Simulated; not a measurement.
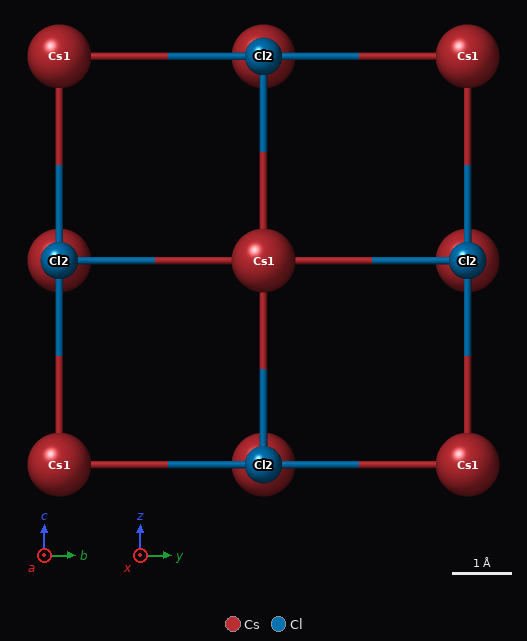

Energy scan for solid CsCl (Fm-3m), in which the cell is strained equally along x and y and separately along z, with the atoms kept at their fractional coordinates. x, y and z are the Cartesian axes of the input. The picture shows the reference cell. A ball-and-stick model of the conventional cell (4 times the calculation's cell), seen along the a axis. Lengths and directions refer to the drawn axes.

Theory: DFT r2SCAN, scalar-relativistic, plane waves, PAW. Settings: plane-wave cutoff 500 eV; k-point mesh 6 × 6 × 6; occupations gaussian; smearing width 0.05 eV; no spin polarisation. Energies (free energies at the smearing named) are counted from the cell as listed in its source, which wasn't relaxed.

Input
```yaml
crystal:
  lattice:
    - [0.0, 3.51, 3.51]
    - [3.51, 0.0, 3.51]
    - [3.51, 3.51, 0.0]
  atoms:
    - { symbol: Cs, position: [0.0, 0.0, 0.0] }
    - { symbol: Cl, position: [0.5, 0.5, 0.5] }
basis:
  ecutwfc: 500
kpoints:
  mp_grid: { grid: [6, 6, 6] }
hamiltonian:
  xc: r2scan
scf:
  occupations: { method: gaussian, width: 0.05 }
output:
  forces: true
  stress: true
  eigenvalues: true
  write_density: true
  write_potential: true
  elf: true
  volumetric_format: npy
```

Command:
```bash
dft run input.yaml --threads 1 --pin off --max-ram 2560MiB --backend cpu --events-out ev --progress --plain --runs-dir out
```

Question: What energies does the calculation give on a grid with rows −0.080, −0.040, 0.000, 0.040, 0.080 and columns −0.080, −0.040, 0.000, 0.040, 0.080 (strain along x and y; strain along z)?

Answer: Rows: strain along x and y; columns: strain along z; values in meV/atom.

|  | −0.080 | −0.040 | 0.000 | 0.040 | 0.080 |
| --- | --- | --- | --- | --- | --- |
| −0.080 | 149.1 | 107.0 | 91.1 | 90.3 | 97.9 |
| −0.040 | 67.1 | 29.5 | 17.7 | 20.6 | 31.4 |
| 0.000 | 40.8 | 7.7 | 0.0 | 6.6 | 20.9 |
| 0.040 | 47.3 | 18.7 | 15.1 | 25.5 | 43.2 |
| 0.080 | 72.2 | 47.9 | 48.3 | 62.5 | 83.6 |

In pairs of (strain along x and y; strain along z): the lowest computed point lies at (0.000, 0.000) (0.0 meV/atom), the highest at (−0.080, −0.080) (149.1 meV/atom). The valley is tilted: raising the in-plane strain is made harder by raising the strain along z. Over the ranges scanned the energy rises more along the first axis, the in-plane strain. The pressure runs from −1.8 GPa at (0.080, 0.080) to 6.6 GPa at (−0.080, −0.080).

Time and hardware: 23 of the runs behind this (r2SCAN single point; inputs of 2 atoms) took 3.3 to 7.5 s of wall time each (median 6.2 s), on one thread of Arm Neoverse V1. The hosts were shared, and the program was a development build.
